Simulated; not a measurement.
## Ti₂C: 6 runs along one coordinate

System: Ti₂C (3 atoms in the cell).
Method: DFT PBEsol, scalar-relativistic, plane waves, PAW, no spin polarisation.

The 6 runs differ only in the geometry, by a strain of the cell at fixed fractional positions. Against run 4, the strain is εyy = η. The structure derives from a Materials Project entry.

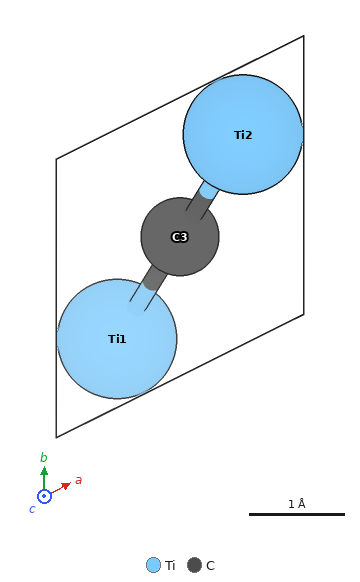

Figure 1. The structure of run 4 (ball-and-stick view of the reduced cell, along the c axis; atoms are numbered from 1 in the order of the input). An atom can appear more than once, as a periodic image.

### Input of run 4
```yaml
crystal:
  lattice:
    - [1.5264035951, 0.8900822218, 4.7727429405]
    - [-1.5264035951, 0.8900822218, 4.7727429405]
    - [0.0, -1.7801644436, 4.7727429405]
  atoms:
    - { symbol: Ti, position: [0.2458180107, 0.2458180107, 0.2458180107] }
    - { symbol: Ti, position: [0.7541819893, 0.7541819893, 0.7541819893] }
    - { symbol: C, position: [0.5, 0.5, 0.5] }
basis:
  ecutwfc: 420
kpoints:
  mp_grid: { grid: [18, 18, 18] }
hamiltonian:
  xc: pbesol
scf:
  occupations: { method: gaussian, width: 0.15 }
output:
  forces: true
  stress: true
  eigenvalues: true
```

Command:
```bash
dft run input.yaml --threads 1 --pin off --max-ram 2560MiB --backend cpu --events-out ev --progress --plain --runs-dir out
```

Lattice vectors (Å) and fractional positions of run 4:
```
   1.526404    0.890082    4.772743
  -1.526404    0.890082    4.772743
   0.000000   -1.780164    4.772743
Ti  0.245818  0.245818  0.245818
Ti  0.754182  0.754182  0.754182
C   0.500000  0.500000  0.500000
```

Run 3 differs from it as follows:
```diff
-    - [1.5264035951, 0.8900822218, 4.7727429405]
-    - [-1.5264035951, 0.8900822218, 4.7727429405]
-    - [0.0, -1.7801644436, 4.7727429405]
+    - [1.5264035951, 0.863644136, 4.7727429405]
+    - [-1.5264035951, 0.863644136, 4.7727429405]
+    - [0.0, -1.727288272, 4.7727429405]
```

### Results, with one run withheld

| run | strain parameter η (%) | free energy per atom, from the lowest run given (meV) | pressure (GPa) |
| --- | --- | --- | --- |
| 1 | −4.9505 | 24.50 | 9.03 |
| 2 | −3.9604 | 12.87 | 6.57 |
| 3 | −2.9703 | ? | ? |
| 4 | 0.0000 | 0.00 | −1.90 |
| 5 | 1.9802 | 11.10 | −5.43 |
| 6 | 2.9703 | 20.41 | −7.03 |

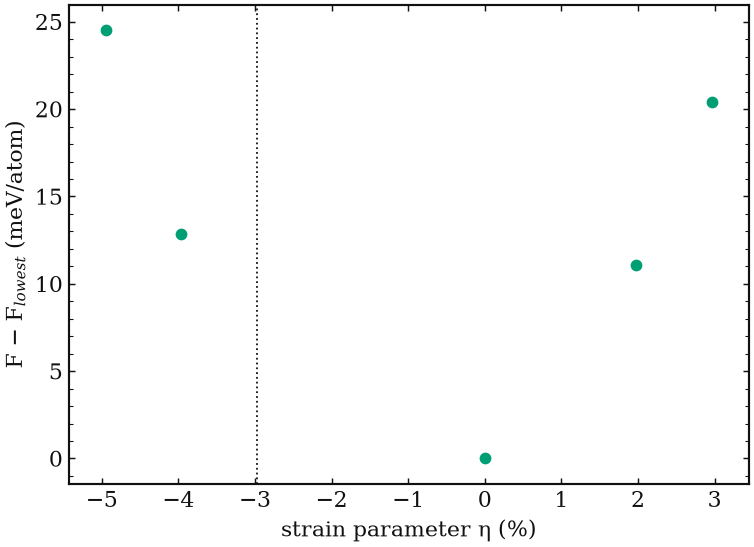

Figure 2. Free energy per atom of the runs given; the dotted line marks run 3.

Fit the runs given and predict run 3.

A cubic polynomial in the coordinate, fitted to the 5 runs given, misses them by at most 0.01 meV per atom. With x = η + 0.7921, it reads F = −1.3985 + 0.58484 x + 1.5052 x² − 0.031982 x³ (meV per atom). At run 3 it gives 4.80 meV per atom, and the run itself gives 4.80. The fit has its minimum at η = −0.9852 %.

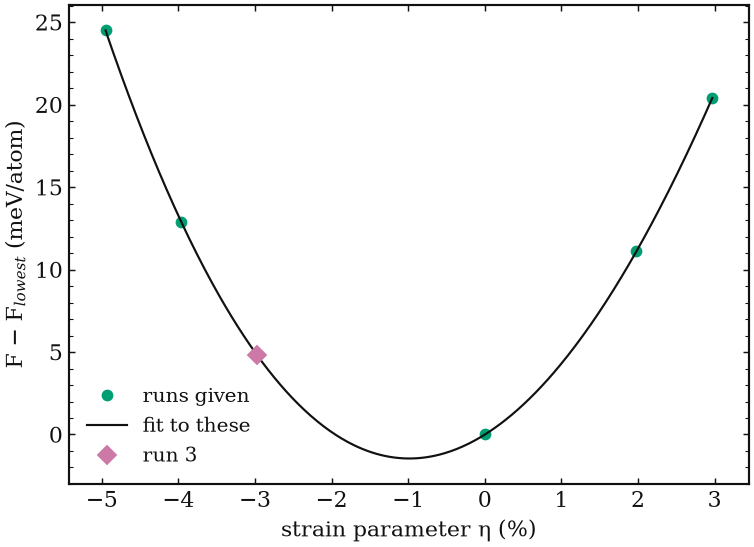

Figure 3. The fit and the withheld run.

### Output, shortened to warnings, some set-up lines, iterations and results (run 3)
```
Basis set: ecut = 420 eV, 709 PW (Γ), FFT grids on a1−a3, a2−a3, a3, exchange–correlation on 48×48×72 points (8 copies of the dense FFT grid, shifted against one another)
Symmetry: 4 space group operations
k-points: 1550 of 5832
Initial density: superposition of atomic densities (neutral atoms: chi_scale 0, normalization atom), corrected by the library's trained network
[...]
SCF iter   1: F=—  HF=-5196.604920 eV  |F-HF|=—  |Δ(HF+E_count)|=         —  Δρ=8.95e-3  dr2=2.37e-2  ethr=1.77e-3  ⟨swp⟩=4.1  Hψ=115125  notcnv=0
SCF iter   2: F=—  HF=-5196.598780 eV  |F-HF|=—  |Δ(HF+E_count)|=   6.14e-3  Δρ=4.72e-3  dr2=8.86e-3  ethr=8.46e-5  ⟨swp⟩=1.0  Hψ=40325  notcnv=0
SCF iter   3: F=—  HF=-5196.596431 eV  |F-HF|=—  |Δ(HF+E_count)|=   2.35e-3  Δρ=9.48e-4  dr2=7.74e-4  ethr=3.17e-5  ⟨swp⟩=2.2  Hψ=36525  notcnv=0
SCF iter   4: F=—  HF=-5196.596278 eV  |F-HF|=—  |Δ(HF+E_count)|=   1.53e-4  Δρ=3.32e-4  dr2=5.74e-5  ethr=2.77e-6  ⟨swp⟩=2.0  Hψ=36103  notcnv=0
SCF iter   5: F=—  HF=-5196.596263 eV  |F-HF|=—  |Δ(HF+E_count)|=   1.55e-5  Δρ=7.76e-5  dr2=3.52e-6  ethr=2.05e-7  ⟨swp⟩=2.0  Hψ=37006  notcnv=0
SCF iter   6: F=—  HF=-5196.596262 eV  |F-HF|=—  |Δ(HF+E_count)|=   4.98e-7  Δρ=2.03e-5  dr2=1.38e-7  ethr=1.26e-8  ⟨swp⟩=2.0  Hψ=36137  notcnv=0
SCF iter   7: F=-5196.596262 eV  HF=-5196.596262 eV  |F-HF|=5.52e-9  |Δ(HF+E_count)|=   3.04e-8  Δρ=6.36e-6  dr2=1.43e-8  ethr=3.57e-10  ⟨swp⟩=4.1  Hψ=86219  notcnv=0
SCF 1 converged in 7 iterations: F = -5196.596262 eV  dr2 = 1.43e-8
SCF converged after 7 iterations
Free energy (F): -5196.596262 eV
Harris-Foulkes:  -5196.596262 eV  (|F-HF|=5.52e-9)
Internal energy: -5196.576377 eV  (E = F + TS)
E sigma→0 (E₀):  -5196.586320 eV
Entropy (-TS):   -0.019885 eV (-6.628 meV/atom)
Fermi energy:    13.912339 eV
--- Per-component energies (eV) ---
  E_band       = -273.274025
  E_kinetic    = 638.216300
  E_local      = -1713.369065  (includes V_loc(G=0)·N_el)
  E_nonlocal   = 42.829049
  E_hartree    = 705.739903
  E_xc         = -244.127499
  E_vxc        = -306.369568  (∫ρ·V_xc dr)
  E_paw        = -2139.201871  (= ΣΔE_a)
  E_vpaw       = -346.061049  (= ΣTr[D̂ρ^β])
  E_aug_tail   = 0.000253  (compensation charges beyond the density's cutoff)
  E_ewald      = -2486.963317
  E_core_change = 0.299869  (= ΣΔE_core)
  E_smearing   = -0.019885  (= −TS)
  E_closure    = 0.000000  (closes the sum)
  Σ components = -5196.596262   (vs F -5196.596262, Δ=0.00e0)
--- Forces (eV/Å), atoms counted from 1 ---
  atom   1  Ti     0.00000000    -0.10335124     0.19115267
  atom   2  Ti     0.00000000     0.10335124    -0.19115267
  atom   3  C      0.00000000     0.00000000     0.00000000
  max |Σ_I F_I| component: 2.78e-17 eV/Å
--- Stress (GPa, compression-positive) ---
        2.174125       0.000000       0.000000
        0.000000       7.926871      -0.239409
        0.000000      -0.239409       2.666485
  P = ⅓ Tr σ = 4.2558 GPa (42.558 kbar)
```

Time and hardware: 6 timed runs behind this (PBEsol single point; inputs of 3 atoms) needed 90 s to 1.8 min of wall time each (median 1.7 min), on one thread of Intel Xeon at 2.5 GHz (Skylake/Cascade Lake). The hosts were shared with other jobs. The program was a development build.
